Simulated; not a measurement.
# Run report: MoHSe2, single-point calculation

System: MoHSe2 (slab, 4 atoms in the cell).
Method: DFT, PBE, dispersion d3bj, plane waves, PAW, PAW set soft_1, spin-polarised.

The structure derives from an entry of the Crystallography Open Database. Figures and captions count atoms from 1; the log counts them from 0 in places.

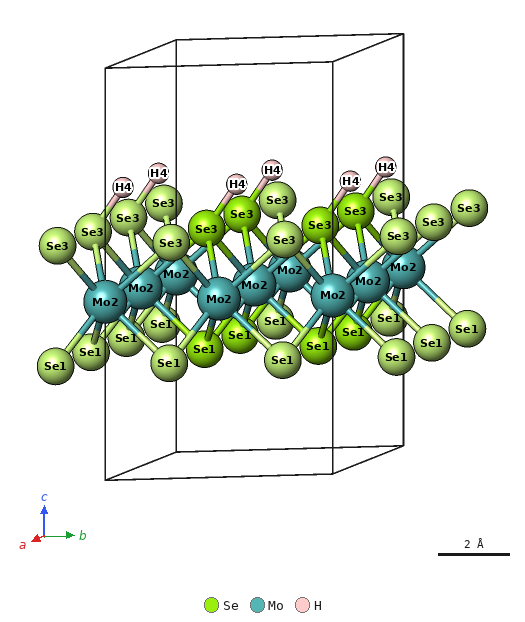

**Figure 1.** The input geometry (ball-and-stick view of the 2 × 2 repeat of the cell, with the vacuum cut short, seen slightly off an axis; neighbours outside the cell are drawn fainter; atoms are numbered from 1 in the order of the input). An atom can appear more than once, as a periodic image.

Input
```yaml
crystal:
  lattice:
    - [3.2820568732, 0.0, 0.0]
    - [-1.6410284366, 2.8423446288, 0.0]
    - [0.0, 0.0, 18.8500023527]
  atoms:
    - { symbol: Se, position: [0.3333333334, 0.6666666667, 0.212201565] }
    - { symbol: Mo, position: [0.0, 0.0, 0.3010594205] }
    - { symbol: Se, position: [0.3436777845, 0.6873555689, 0.394387081] }
    - { symbol: H, position: [0.5, 1.0, 0.4630491699], spin: 1.0 }
kpoints:
  mp_grid: { grid: [7, 7, 1] }
hamiltonian:
  xc: pbe
  pseudopotentials: { kind: paw, paw: { folder: soft_1 } }
  dispersion: d3bj
scf:
  occupations: { method: gaussian, width: 0.05 }
output:
  forces: true
  eigenvalues: true
magnetization:
  spin_polarized: true
efield:
  axis: 3
  dipole_correction: true
  ramp_width: 0.04
```

Hardware: 2 threads of AMD EPYC (Zen 5), 32 GiB of memory available, shared host.

Launch command:
```bash
dft run input.yaml --threads 2 --pin off --max-ram 6144MiB --backend cpu --events-out ev --progress --plain --runs-dir out
```

Output
```
Engine: dft, x86_64-unknown-linux-gnu
Pseudopotentials: kind: paw
Pseudopotential: Se, paw, valence charge 16, recommended cutoff 420 eV (normal), [file]
Pseudopotential: Mo, paw, valence charge 14, recommended cutoff 420 eV (normal), [file]
Pseudopotential: H, paw, valence charge 1, recommended cutoff 420 eV (normal), [file]
Functional definition: PBE
  parameter kappa = 0.804
  parameter beta = 0.06672455060314922
  exchange = pbe_x(kappa = kappa, mu = beta*pi^2/3)
  correlation = pbe_c(beta = beta)
Crystal: 4 atoms, lattice volume = 175.847 Å³
Basis set: ecut = 420 eV, 3507 PW (Γ), exchange–correlation on 48×48×256 points (8 copies of the dense FFT grid, shifted against one another)
Bands: 29, of which v1, the nominal top of the filled ones, is band 24 counted from 1 (23 counted from 0)
Symmetry: 2 space group operations
k-points: 16 of 49 (time reversal used)
Non-local potential: Se, projectors of the file, l = 0: 2, l = 1: 2, l = 2: 3, l = 3: 1
Non-local potential: Mo, projectors of the file, l = 0: 3, l = 1: 2, l = 2: 2, l = 3: 1
Non-local potential: H, projectors of the file, l = 0: 2, l = 1: 1
PAW form: soft (Blöchl's): semilocal exchange-correlation on the pseudo side does not see the compensation charge
PAW one-centre angular grid: Se, 590 points (default); XC on 64 Gauss nodes
PAW one-centre angular grid: Mo, 590 points (default); XC on 64 Gauss nodes
PAW one-centre angular grid: H, 110 points (default); XC on 64 Gauss nodes
Initial density: superposition of atomic densities (neutral atoms: chi_scale 0, normalization atom)
Starting moments: Σ|m| = 1 μB on 1 of 4 sites
Initial wavefunctions: pseudopotential atomic-orbital guess
Functional: x = pbe(κ = 0.804, μ = 0.2195149727645171), c = pbe(β = 0.06672455060314922)
SCF iter   1: F=—  HF=-15911.861887 eV  |F-HF|=—  |Δ(HF+E_count)|=         —  Δρ=2.39e-2 (↑1.89e-2 ↓2.39e-2)  dr2=3.83e0  dr2_m=1.44e-1  M=0.542 μB ∫|m|=0.622 μB  β_m=0.30  ethr=3.10e-3  p=0.000 e·Å  D=6.26e-6 V/Å  ΔV_dip=-0.00 eV  dr2_dipole=9.30e-2  V_vac-E_F(+/−)=4.77/4.77 eV  ⟨swp⟩=8.8  Hψ=4497  notcnv=0
efield: sawtooth ramp at fractional position 0.8176 (placed from the atoms, in the widest stretch of the axis that holds none; the zero of the levels goes with the place), width 0.0400; the density the first Hamiltonian is built on has a dipole p = 0.000 e·Å; the dipole correction subtracts the counter field D = 6.26e-6 V/Å, which shifts the + side's vacuum level by -0.00 eV against the − side's; the planar-averaged density in the ramp window peaks in size at 7.1e-6 e/Å³
preconditioner: auto → none  [insulator: Δε(μ)=0.212 eV  Ē_g=9.136 eV  σ=0.050 eV  W_gap=0.56  n_scr=12 (ndim 8)  ℏωp=12.2 eV  f_vac=0.605  D(μ)=1.89/eV (n_scr^D=8)  ε∞_Penn≈2.8]
SCF iter   2: F=—  HF=-15911.752876 eV  |F-HF|=—  |Δ(HF+E_count)|=   1.09e-1  Δρ=1.55e-2 (↑1.27e-2 ↓1.55e-2)  dr2=4.36e0  dr2_m=1.15e-1  M=0.469 μB ∫|m|=0.541 μB  β_m=0.30  ethr=3.10e-3  p=0.128 e·Å  D=1.31e-1 V/Å  ΔV_dip=-2.47 eV  dr2_dipole=6.93e-1  V_vac-E_F(+/−)=4.22/6.70 eV  ⟨swp⟩=3.2  Hψ=1876  notcnv=0  defer=33  κ⁻¹=1.0e0(r=1)
SCF iter   3: F=—  HF=-15911.547981 eV  |F-HF|=—  |Δ(HF+E_count)|=   2.05e-1  Δρ=1.19e-2 (↑8.68e-3 ↓1.19e-2)  dr2=1.45e0  dr2_m=7.59e-2  M=0.469 μB ∫|m|=0.526 μB  β_m=0.30  ethr=3.10e-3  p=-0.031 e·Å  D=-3.19e-2 V/Å  ΔV_dip=0.60 eV  dr2_dipole=4.15e-1  V_vac-E_F(+/−)=4.61/4.01 eV  ⟨swp⟩=3.4  Hψ=1541  notcnv=0  defer=34  κ⁻¹=6.7e-2(r=2)
SCF iter   4: F=—  HF=-15911.551645 eV  |F-HF|=—  |Δ(HF+E_count)|=   3.66e-3  Δρ=1.17e-2 (↑5.99e-3 ↓1.17e-2)  dr2=9.46e-1  dr2_m=4.81e-2  M=0.420 μB ∫|m|=0.468 μB  β_m=0.30  ethr=3.08e-3  p=0.068 e·Å  D=7.00e-2 V/Å  ΔV_dip=-1.32 eV  dr2_dipole=1.62e-1  V_vac-E_F(+/−)=3.54/4.86 eV  ⟨swp⟩=2.8  Hψ=1369  notcnv=0  defer=34  κ⁻¹=1.9e-2(r=3)
SCF iter   5: F=—  HF=-15911.503490 eV  |F-HF|=—  |Δ(HF+E_count)|=   4.82e-2  Δρ=6.77e-3 (↑4.58e-3 ↓6.77e-3)  dr2=5.51e-2  dr2_m=3.28e-2  M=0.422 μB ∫|m|=0.463 μB  β_m=0.30  ethr=2.01e-3  p=0.024 e·Å  D=2.48e-2 V/Å  ΔV_dip=-0.47 eV  dr2_dipole=6.79e-4  V_vac-E_F(+/−)=4.11/4.57 eV  ⟨swp⟩=2.1  Hψ=1260  notcnv=0  defer=33  κ⁻¹=1.5e-3(r=4)
SCF iter   6: F=—  HF=-15911.523456 eV  |F-HF|=—  |Δ(HF+E_count)|=   2.00e-2  Δρ=3.85e-3 (↑3.85e-3 ↓3.84e-3)  dr2=5.63e-3  dr2_m=2.17e-2  M=0.404 μB ∫|m|=0.441 μB  β_m=0.30  ethr=1.17e-4  p=0.028 e·Å  D=2.91e-2 V/Å  ΔV_dip=-0.55 eV  dr2_dipole=7.14e-5  V_vac-E_F(+/−)=3.93/4.48 eV  ⟨swp⟩=2.0  Hψ=1378  notcnv=0  defer=33  κ⁻¹=1.0e-4(r=5)
SCF iter   7: F=—  HF=-15911.539329 eV  |F-HF|=—  |Δ(HF+E_count)|=   1.59e-2  Δρ=3.10e-3 (↑2.78e-3 ↓3.10e-3)  dr2=1.45e-3  dr2_m=1.37e-2  M=0.391 μB ∫|m|=0.424 μB  β_m=0.30  ethr=1.20e-5  p=0.036 e·Å  D=3.66e-2 V/Å  ΔV_dip=-0.69 eV  dr2_dipole=7.02e-5  V_vac-E_F(+/−)=3.83/4.51 eV  ⟨swp⟩=2.7  Hψ=1785  notcnv=0  defer=33  κ⁻¹=7.9e-6(r=6)
SCF iter   8: F=—  HF=-15911.549721 eV  |F-HF|=—  |Δ(HF+E_count)|=   1.04e-2  Δρ=2.50e-3 (↑2.50e-3 ↓2.22e-3)  dr2=3.75e-4  dr2_m=8.89e-3  M=0.376 μB ∫|m|=0.407 μB  β_m=0.30  ethr=3.08e-6  p=0.032 e·Å  D=3.33e-2 V/Å  ΔV_dip=-0.63 eV  dr2_dipole=9.92e-7  V_vac-E_F(+/−)=3.86/4.49 eV  ⟨swp⟩=2.2  Hψ=1270  notcnv=0  defer=33  κ⁻¹=1.7e-6(r=7)
SCF iter   9: F=—  HF=-15911.556247 eV  |F-HF|=—  |Δ(HF+E_count)|=   6.53e-3  Δρ=1.91e-3 (↑1.85e-3 ↓1.91e-3)  dr2=4.30e-5  dr2_m=5.68e-3  M=0.364 μB ∫|m|=0.392 μB  β_m=0.30  ethr=7.98e-7  p=0.033 e·Å  D=3.37e-2 V/Å  ΔV_dip=-0.63 eV  dr2_dipole=2.17e-6  V_vac-E_F(+/−)=3.86/4.49 eV  ⟨swp⟩=2.5  Hψ=1313  notcnv=0  defer=33  κ⁻¹=2.2e-7(r=8)
SCF iter  10: F=—  HF=-15911.560540 eV  |F-HF|=—  |Δ(HF+E_count)|=   4.29e-3  Δρ=1.54e-3 (↑1.49e-3 ↓1.54e-3)  dr2=1.89e-5  dr2_m=3.72e-3  M=0.351 μB ∫|m|=0.378 μB  β_m=1.20  ethr=9.14e-8  p=0.032 e·Å  D=3.33e-2 V/Å  ΔV_dip=-0.63 eV  dr2_dipole=7.30e-7  V_vac-E_F(+/−)=3.87/4.49 eV  ⟨swp⟩=3.0  Hψ=1554  notcnv=0  defer=33
Mixer restart at iter 10: flushing history
spin-set hold released at iteration 10 (site moments contracting): the magnetisation degrees of freedom join the quasi-Newton model from the next iteration; the mixer history was flushed
SCF iter  11: F=—  HF=-15911.567950 eV  |F-HF|=—  |Δ(HF+E_count)|=   7.41e-3  Δρ=5.26e-4 (↑4.69e-4 ↓5.26e-4)  dr2=3.36e-5  dr2_m=3.90e-4  M=0.302 μB ∫|m|=0.324 μB  β_m=1.20  ethr=4.03e-8  p=0.032 e·Å  D=3.29e-2 V/Å  ΔV_dip=-0.62 eV  dr2_dipole=4.50e-8  V_vac-E_F(+/−)=3.87/4.50 eV  ⟨swp⟩=4.9  Hψ=2469  notcnv=0  defer=33  κ⁻¹=1.0e0(r=1)
density mixer auto → broyden: no gap read (density of states about μ 0.75 of a free-electron gas's, 12 screened modes)
SCF iter  12: F=—  HF=-15911.569124 eV  |F-HF|=—  |Δ(HF+E_count)|=   1.17e-3  Δρ=2.56e-4 (↑2.37e-4 ↓2.56e-4)  dr2=3.90e-5  dr2_m=8.73e-5  M=0.265 μB ∫|m|=0.282 μB  β_m=1.20  ethr=4.03e-8  p=0.032 e·Å  D=3.28e-2 V/Å  ΔV_dip=-0.62 eV  dr2_dipole=5.32e-7  V_vac-E_F(+/−)=3.88/4.50 eV  ⟨swp⟩=3.5  Hψ=2126  notcnv=0  defer=33  κ⁻¹=5.6e-2(r=2)
SCF iter  13: F=—  HF=-15911.569535 eV  |F-HF|=—  |Δ(HF+E_count)|=   4.11e-4  Δρ=1.77e-4 (↑8.60e-5 ↓1.77e-4)  dr2=9.96e-5  dr2_m=1.84e-5  M=0.246 μB ∫|m|=0.260 μB  β_m=1.20  ethr=4.03e-8  p=0.032 e·Å  D=3.32e-2 V/Å  ΔV_dip=-0.63 eV  dr2_dipole=5.30e-7  V_vac-E_F(+/−)=3.88/4.51 eV  ⟨swp⟩=3.0  Hψ=1880  notcnv=0  defer=33  κ⁻¹=4.1e-2(r=3)
SCF iter  14: F=—  HF=-15911.569690 eV  |F-HF|=—  |Δ(HF+E_count)|=   1.55e-4  Δρ=7.65e-5 (↑6.61e-5 ↓7.65e-5)  dr2=1.43e-5  dr2_m=1.84e-6  M=0.235 μB ∫|m|=0.249 μB  β_m=1.20  ethr=4.03e-8  p=0.032 e·Å  D=3.31e-2 V/Å  ΔV_dip=-0.62 eV  dr2_dipole=4.15e-7  V_vac-E_F(+/−)=3.88/4.51 eV  ⟨swp⟩=2.4  Hψ=1674  notcnv=0  defer=33  κ⁻¹=5.2e-3(r=4)
SCF iter  15: F=—  HF=-15911.569791 eV  |F-HF|=—  |Δ(HF+E_count)|=   1.02e-4  Δρ=4.07e-5 (↑4.07e-5 ↓3.90e-5)  dr2=1.01e-5  dr2_m=9.95e-8  M=0.232 μB ∫|m|=0.244 μB  β_m=1.20  ethr=3.05e-8  p=0.032 e·Å  D=3.34e-2 V/Å  ΔV_dip=-0.63 eV  dr2_dipole=2.22e-6  V_vac-E_F(+/−)=3.88/4.51 eV  ⟨swp⟩=2.0  Hψ=1249  notcnv=0  defer=33  κ⁻¹=5.2e-3(r=5)
SCF iter  16: F=—  HF=-15911.569814 eV  |F-HF|=—  |Δ(HF+E_count)|=   2.29e-5  Δρ=3.17e-5 (↑3.13e-5 ↓3.17e-5)  dr2=8.90e-6  dr2_m=5.91e-8  M=0.232 μB ∫|m|=0.244 μB  β_m=1.20  ethr=2.16e-8  p=0.032 e·Å  D=3.31e-2 V/Å  ΔV_dip=-0.62 eV  dr2_dipole=2.68e-6  V_vac-E_F(+/−)=3.88/4.51 eV  ⟨swp⟩=2.0  Hψ=1034  notcnv=0  defer=33  κ⁻¹=9.2e-4(r=6)
SCF iter  17: F=—  HF=-15911.569848 eV  |F-HF|=—  |Δ(HF+E_count)|=   3.41e-5  Δρ=1.09e-5 (↑1.01e-5 ↓1.09e-5)  dr2=1.98e-7  dr2_m=2.45e-8  M=0.230 μB ∫|m|=0.242 μB  β_m=1.20  ethr=1.89e-8  p=0.032 e·Å  D=3.33e-2 V/Å  ΔV_dip=-0.63 eV  dr2_dipole=3.39e-10  V_vac-E_F(+/−)=3.88/4.51 eV  ⟨swp⟩=2.0  Hψ=1190  notcnv=0  defer=33  κ⁻¹=7.1e-5(r=7)
SCF iter  18: F=—  HF=-15911.569852 eV  |F-HF|=—  |Δ(HF+E_count)|=   4.16e-6  Δρ=4.71e-6 (↑4.63e-6 ↓4.71e-6)  dr2=4.72e-8  dr2_m=2.36e-9  M=0.229 μB ∫|m|=0.241 μB  β_m=1.20  ethr=2.13e-10  p=0.032 e·Å  D=3.34e-2 V/Å  ΔV_dip=-0.63 eV  dr2_dipole=2.52e-10  V_vac-E_F(+/−)=3.88/4.51 eV  ⟨swp⟩=13.5  Hψ=4707  notcnv=0  κ⁻¹=1.3e-5(r=8)
SCF iter  19: F=—  HF=-15911.569853 eV  |F-HF|=—  |Δ(HF+E_count)|=   8.04e-7  Δρ=1.70e-6 (↑1.57e-6 ↓1.70e-6)  dr2=4.51e-9  dr2_m=2.02e-9  M=0.229 μB ∫|m|=0.240 μB  β_m=1.20  ethr=1.00e-10  p=0.032 e·Å  D=3.34e-2 V/Å  ΔV_dip=-0.63 eV  dr2_dipole=1.31e-11  V_vac-E_F(+/−)=3.88/4.51 eV  ⟨swp⟩=5.4  Hψ=3537  notcnv=0  κ⁻¹=1.7e-5(r=8)
SCF iter  20: F=-15911.569853 eV  HF=-15911.569853 eV  |F-HF|=4.07e-8  |Δ(HF+E_count)|=   5.18e-8  Δρ=6.41e-7 (↑6.41e-7 ↓5.96e-7)  dr2=1.24e-9  dr2_m=3.70e-11  M=0.229 μB ∫|m|=0.240 μB  ethr=9.59e-12  p=0.032 e·Å  D=3.34e-2 V/Å  ΔV_dip=-0.63 eV  dr2_dipole=1.70e-11  V_vac-E_F(+/−)=3.88/4.51 eV  ⟨swp⟩=4.8  Hψ=2893  notcnv=0
SCF 1 converged in 20 iterations: F = -15911.569853 eV  dr2 = 1.24e-9
  greatest PAW one-centre occupation: 1.000 electrons in one spin orbital (limit 2), on the Se atom at site 2 (counted from 0), in its partial waves of l = 2
```

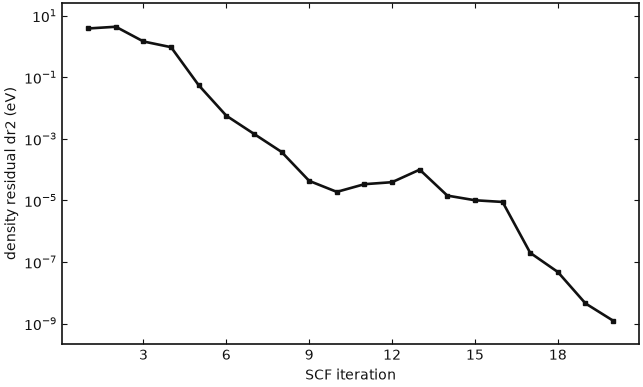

**Figure 2.** Convergence of the self-consistent field: density residual dr2 against the SCF iteration. The residual comes down, with one marked jump up, by a factor of about 2.5, at step 13.

```
this state was not tested for a lower state beside it, because the mixer in use, unlike msr1, does not test its closes by its own steps (another_mixer; see scf.mixing.algorithm and scf.lower_state_search)
SCF converged after 20 iterations
Magnetization: 0.2287 μB (23.6143 up, 23.3857 down)
Absolute magnetization: 0.2404 μB (∫|ρ↑−ρ↓|, with the PAW one-centre terms)
Spin contamination: 0.0005 ħ² per cell (⟨S²⟩ above its minimum at these occupations)
Per-site moments (μB) at R_I (Å): [(0.0029896594528259703, 1.0432384803913206), (0.12187239921898835, 1.0432384803913206), (0.004072875342649883, 0.6476182844578844), (0.022464896110264452, 0.6476182844578844)]
Free energy (F): -15911.569853 eV
Harris-Foulkes:  -15911.569853 eV  (|F-HF|=4.07e-8)
Internal energy: -15911.566522 eV  (E = F + TS)
E sigma→0 (E₀):  -15911.568187 eV
Entropy (-TS):   -0.003332 eV (-0.833 meV/atom)
Fermi energy:    1.777701 eV
Dipole field:    D = 0.033354 V/Å  (p = 0.032414 e·Å, saw-weighted, corrected)
Work function:   Φ+ = 3.8800 eV   Φ− = 4.5087 eV
Levels:          The Fermi level and band energies are counted from a zero that moves with the ramp; work functions are not
--- Per-component energies (eV) ---
  E_band       = -1337.518477
  E_kinetic    = 657.334906
  E_local      = -40165.916005  (includes V_loc(G=0)·N_el)
  E_nonlocal   = -558.189917
  E_hartree    = 19838.720847
  E_xc         = -355.309349
  E_vxc        = -412.039365  (∫ρ·V_xc dr)
  E_paw        = -7472.948443  (= ΣΔE_a)
  E_vpaw       = -537.084540  (= ΣTr[D̂ρ^β])
  E_aug_tail   = -0.001630  (compensation charges beyond the density's cutoff)
  E_efield     = 0.000541  (sawtooth field / dipole correction)
  E_vefield    = 0.934807  (∫n·V_field dr)
  E_ewald      = 12145.864156
  E_disp       = -1.121625  (pairwise vdW)
  E_smearing   = -0.003332  (= −TS)
  E_closure    = 0.000000  (closes the sum)
  Σ components = -15911.569853   (vs F -15911.569853, Δ=0.00e0)
--- Forces (eV/Å), atoms counted from 1 ---
  atom   1  Se     0.00000000    -0.14562780     0.14081444
  atom   2  Mo     0.00000000    -0.24780120    -0.09617721
  atom   3  Se     0.00000000    -0.01043908    -0.03911754
  atom   4  H      0.00000000     0.40386608    -0.00552753
  max |Σ_I F_I| component: 7.84e-6 eV/Å
--- Band table (eV; the first three rows and the last of 32) ---
  k-point 0 ↑: bands = ["-59.8236", "-47.1481", "-47.1171", "-47.0978", "-47.0151", "-47.0088", "-46.4587", "-46.4582", "-46.4163", "-46.4157", "-46.3992", "-34.0013", "-33.8269", "-33.7548", "-13.9272", "-12.6891", "-5.8102", "-2.8358", "-1.1360", "-1.0358", "-0.2459", "-0.0963", "0.2115", "2.5619", "3.4355", "3.8582", "4.0054", "4.0478", "5.7576"]
  k-point 1 ↑: bands = ["-59.8190", "-47.1483", "-47.1170", "-47.0974", "-47.0144", "-47.0089", "-46.4582", "-46.4579", "-46.4164", "-46.4160", "-46.3988", "-33.9908", "-33.8385", "-33.8056", "-13.6741", "-12.4961", "-5.5922", "-2.8849", "-1.8312", "-0.7897", "-0.6385", "-0.5874", "0.2753", "1.5829", "3.2402", "3.3084", "4.1636", "4.4644", "6.1359"]
  k-point 2 ↑: bands = ["-59.8088", "-47.1486", "-47.1168", "-47.0964", "-47.0130", "-47.0093", "-46.4581", "-46.4560", "-46.4166", "-46.4166", "-46.3978", "-33.9688", "-33.9164", "-33.8646", "-13.0276", "-11.9931", "-5.3124", "-3.6413", "-2.8445", "-1.3516", "-1.2784", "-0.2210", "-0.0901", "0.8595", "2.8424", "3.2519", "4.5048", "5.2214", "6.5444"]
  k-point 15 ↓: bands = ["-59.7070", "-47.1449", "-47.1153", "-47.0956", "-47.0090", "-47.0010", "-46.4578", "-46.4546", "-46.4165", "-46.4160", "-46.3966", "-33.9283", "-33.8605", "-33.7176", "-12.5938", "-11.6169", "-4.9089", "-3.9270", "-3.4007", "-2.2349", "-1.8501", "-0.9349", "0.3276", "1.8438", "3.0934", "3.3813", "4.6571", "5.4588", "7.0664"]
```

Summary

```csv
quantity,value
outcome,converged
electrons treated,47
free energy,−15911.5699 eV
Fermi energy,1.778 eV
gap on the k-point mesh,none (metallic)
net moment of the cell,0.23 μB
integrated absolute moment,0.24 μB
largest force (length of the vector),0.404 eV/Å
wall time,4.2 s (CPU time 8.2 s)
peak memory,0.48 GiB
```

Remarks

Settings chosen away from the usual ones: kpoints.mp_grid.grid set to [7, 7, 1] (from [9, 9, 1]); basis.ecutwfc removed. These settings are looser than, or depart from, a standard set-up, so the numbers are not reference values for this system. The program warns: the state was not tested for a lower one.
